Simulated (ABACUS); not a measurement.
**A series of single points on Al**

System: Al (Im-3m, 1 atom in the cell).
Method: Kohn-Sham DFT of a periodic cell, PBE, PseudoDojo NC SR 0.4.1 PBE standard, no spin polarisation (ABACUS 3.10.1).

The 7 runs differ only in the geometry, by an even scaling of the cell at fixed fractional positions. The structure derives from a Materials Project entry.

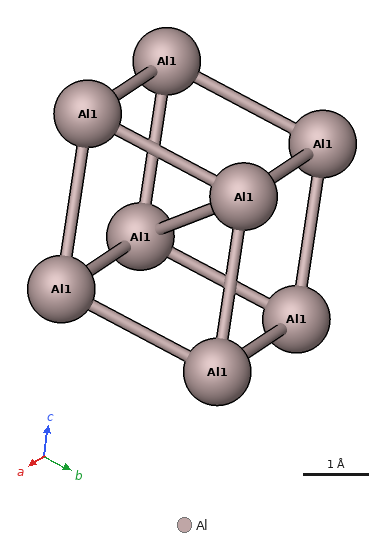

Figure 1. The structure of run 4 (ball-and-stick view of the cell of the calculation, seen at an oblique angle; atoms are numbered from 1 in the order of the input).

### Input of run 4
```
INPUT_PARAMETERS
suffix              Al
calculation         scf
basis_type          pw
pseudo_dir          ./
symmetry            1
dft_functional      pbe
ecutwfc             41
pseudo_rcut         10
nspin               1
nbands              6
ks_solver           dav
smearing_method     fd
smearing_sigma      0.00367493
scf_thr             1e-08
scf_nmax            100
mixing_type         broyden
mixing_beta         0.7
cal_force           1
cal_stress          1
kpar                4
```

### File STRU of run 4
```
ATOMIC_SPECIES
Al 26.9815 Al.upf

LATTICE_CONSTANT
1.8897261246

LATTICE_VECTORS
-1.5912186900 1.5912186900 1.5912186900
1.5912186900 -1.5912186900 1.5912186900
1.5912186900 1.5912186900 -1.5912186900

ATOMIC_POSITIONS
Direct

Al
0.0
1
0.0000000000 0.0000000000 0.0000000000 1 1 1
```

### File KPT of run 4
```
K_POINTS
0
Gamma
12 12 12 0 0 0
```

Command:
```bash
OMP_NUM_THREADS=1 mpirun -np 4 abacus > log
```

Run 5 differs from it as follows:
```diff
--1.5912186900 1.5912186900 1.5912186900
-1.5912186900 -1.5912186900 1.5912186900
-1.5912186900 1.5912186900 -1.5912186900
+-1.6017568692 1.6017568692 1.6017568692
+1.6017568692 -1.6017568692 1.6017568692
+1.6017568692 1.6017568692 -1.6017568692
```

### Results, with one run withheld

```tsv
run	volume per atom (Å³)	free energy per atom, from the lowest run given (meV)	pressure (GPa)
1	15.149	46.53	9.43
2	15.471	29.75	7.28
3	15.793	17.08	5.34
4	16.116	8.12	3.59
5	16.438	?	?
6	16.760	0.00	0.53
7	17.083	0.27	−0.79
```

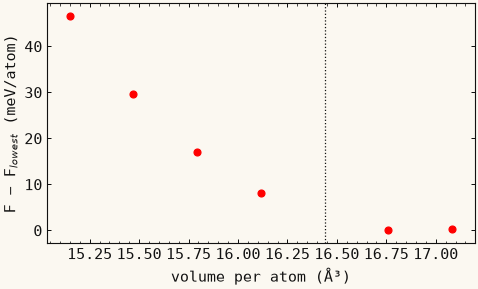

Figure 2. Free energy per atom of the runs given; the dotted line marks run 5.

Fit the runs given and predict run 5.

A cubic polynomial in V^(−2/3) (the Birch–Murnaghan form), fitted to the 6 runs given, misses them by at most 0.01 meV per atom. With x = V^(−2/3) − 0.15724 Å⁻², it reads F = 9.9477 + 3814.3 x + 3.5857e+05 x² + 76858 x³ (meV per atom). At run 5 it gives 2.53 meV per atom, and the run itself gives 2.52. The slope of the fit gives a pressure −dF/dV of 1.99 GPa there, and the run prints 1.99 GPa. The fit has its minimum at 16.889 Å³ per atom, where V d²F/dV² gives 69.5 GPa: the bulk modulus at this level, since symmetry fixes the shape and the positions.

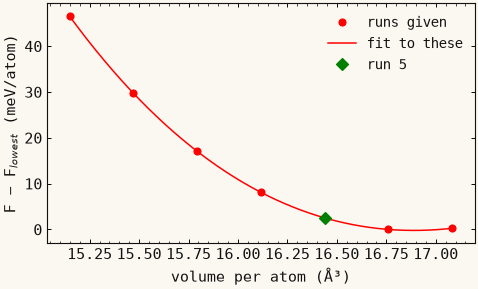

Figure 3. The fit and the withheld run.

### Some lines of the output (run 5)
```
[...]
                          Volume (Bohr^3) = 110.929
                             Volume (A^3) = 16.438
 E_Fermi        0.5872068673         7.9893592996
 E_Fermi        0.5849503919         7.9586583775
 E_Fermi        0.5840258065         7.9460787479
 E_Fermi        0.5840271039         7.9460963990
 E_KS(sigma->0) -4.6274738445        -62.9600116317
 E_Fermi        0.5840209948         7.9460132813
 final etot is -62.962028142 eV
 EFERMI = 7.9460132813 eV
 TOTAL-PRESSURE: 19.878590 KBAR
 !FINAL_ETOT_IS -62.9620281416599568 eV
```

Time and hardware: 7 timed runs behind this (PBE equation of state) took 1.5 to 2.3 s of wall time each (median 2 s), on 4 MPI ranks of Intel Xeon Platinum 8259CL (Skylake/Cascade Lake). The hosts were shared, so the times are rough.
